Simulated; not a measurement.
A series of calculations on CdI2

Part 1: Relaxation

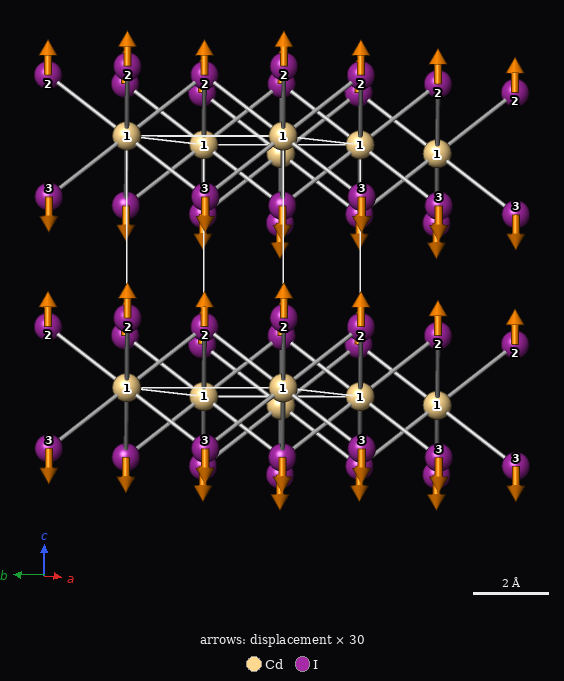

This is a relaxation of a crystal of CdI2 (set up in P-3m1). The starting structure is drawn; orange arrows show the displacements (the part carried along by the change of the cell is left out), 30 times their true length.

Style: ball-and-stick. Shown: the cell of the calculation, repeated 2 × 1 × 1 with one cell outlined, from a free direction.

Case: volume × 0.97, shape and atoms relaxed.

All numbers below come from DFT PBE+D3(BJ), scalar-relativistic, plane waves, PAW. (plane-wave cutoff 420 eV; k-point mesh 6 × 6 × 4; occupations gaussian; smearing width 0.02 eV; no spin polarisation; cell relaxed at fixed volume; force threshold 0.01 eV/Å; at most 30 steps)

Question: Which element moves most?

Answer: Iodine: up to 0.032 Å, against 0.000 Å for cadmium.

Question: What did the optimiser do to the structure, and how much energy did it gain?

Answer: The largest moves relative to the cell, 0.032 Å, are those of I2 and I3. I3 goes along −c. Cd stays in place. The drawn cell changes at constant volume: a = b 4.197 → 4.211 Å (+0.3 %), c 6.767 → 6.723 Å (−0.7 %). Among the contacts that change: Cd1–I2 2.968 → 2.987 Å. The space group stays P-3m1 (No. 164). Over 2 accepted moves (3 points after the start) the energy falls by 5.8 meV per cell of the calculation. The largest force component goes from 0.17 to 0.0064 eV/Å. The pressure goes from 1.14 to 0.57 GPa. The SCF was repeated once at an unchanged geometry on a basis and grid sized afresh for the cell, which shifted the energy by less than 0.05 meV per cell of the calculation at most.

Part 2: Relaxation

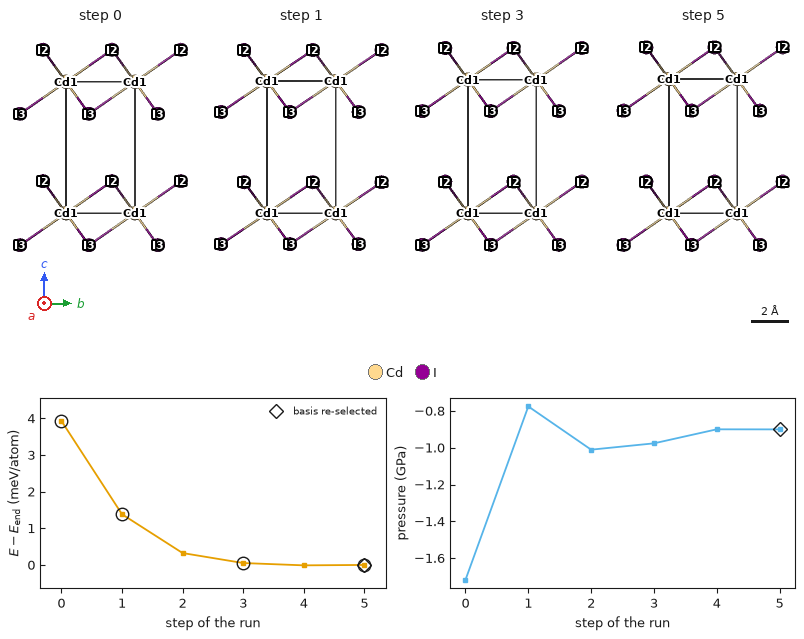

Frames of a relaxation of a crystal of CdI2 (set up in P-3m1), marked on the history of the run. Style: ball-and-stick. Shown: the cell of the calculation, along the a axis.

Case: volume × 1.10, shape and atoms relaxed.

Computed with an electronic-structure code, DFT PBE+D3(BJ), scalar-relativistic, plane waves, PAW. Settings: plane-wave cutoff 420 eV; k-point mesh 6 × 6 × 4; occupations gaussian; smearing width 0.02 eV; no spin polarisation; cell relaxed at fixed volume; force threshold 0.01 eV/Å; at most 30 steps.

Q: Describe the path.

A: Over 4 accepted moves (5 points after the start) the energy falls by 3.9 meV per atom. The largest force component goes from 0.19 to 0.0034 eV/Å. The pressure goes from −1.72 to −0.90 GPa. At 1 point the geometry stayed and the basis and grid were re-selected for the new cell (energy shift of less than 0.05 meV per atom at most each time). The largest moves relative to the cell, 0.057 Å, are those of I2 and I3. I3 goes along +c. Cd stays in place. The drawn cell changes at constant volume: a = b 4.341 → 4.297 Å (−1.0 %), c 7.172 → 7.323 Å (+2.1 %). Some distances before and after: Cd1–I2 3.055 → 3.022 Å. The space group stays P-3m1 (No. 164). From step 0 to 1: I atoms move most (0.07 Å), energy −2.5 meV per atom. From step 1 to 3: I atoms move most (0.02 Å), energy −1.3 meV per atom. From step 3 to 5: energy −0.1 meV per atom.

Part 3: A change

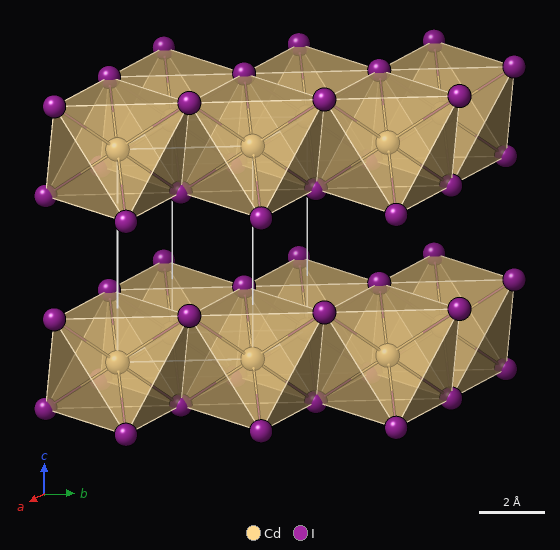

Reference structure: a crystal of CdI2 (set up in P-3m1). The picture is a polyhedral view of the cell of the calculation, repeated 1 × 2 × 1 with one cell outlined, seen slightly off an axis.

Theory: DFT PBE+D3(BJ), scalar-relativistic, plane waves, PAW. (plane-wave cutoff 420 eV; k-point mesh 6 × 6 × 4; occupations gaussian; smearing width 0.02 eV; no spin polarisation)

Now this is done to it. The volume is changed by −12.0 %. The cell's shape and the atoms are relaxed at that volume.

Predict the response.

Answer. The energy rises by 39.3 meV per atom. Pressure: 0.0 GPa before, 3.5 GPa after. The drawn cell changes as follows: a = b 4.240 → 4.104 Å (−3.2 %), c 6.836 → 6.420 Å (−6.1 %); the volume changes by −12.0 %. The largest moves relative to the cell, 0.11 Å, are those of I atoms. Cd stays in place. Some distances before and after: Cd–I 2.998 → 2.937 Å. The space group stays P-3m1 (No. 164).

Drawn alike, the variant:

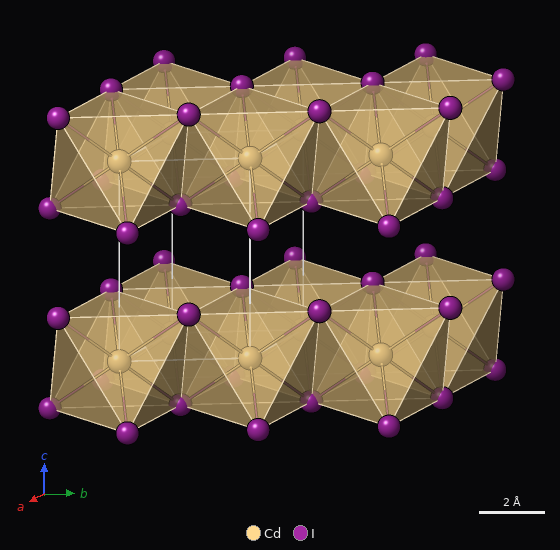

Wall time of the runs with 3 atoms in the input: PBE+D3(BJ) fixed-volume relaxation (3 runs), 13 to 24 s each; PBE+D3(BJ) single point, 33 s. They ran on one thread of Intel Xeon Platinum 8375C (Ice Lake). Launch command: `dft run input.yaml --threads 1 --pin off --max-ram 2560MiB --backend cpu --events-out ev --progress --plain --runs-dir out`. The times give a sense of scale, and aren't a controlled comparison. The hosts were shared, and the program was a development build.
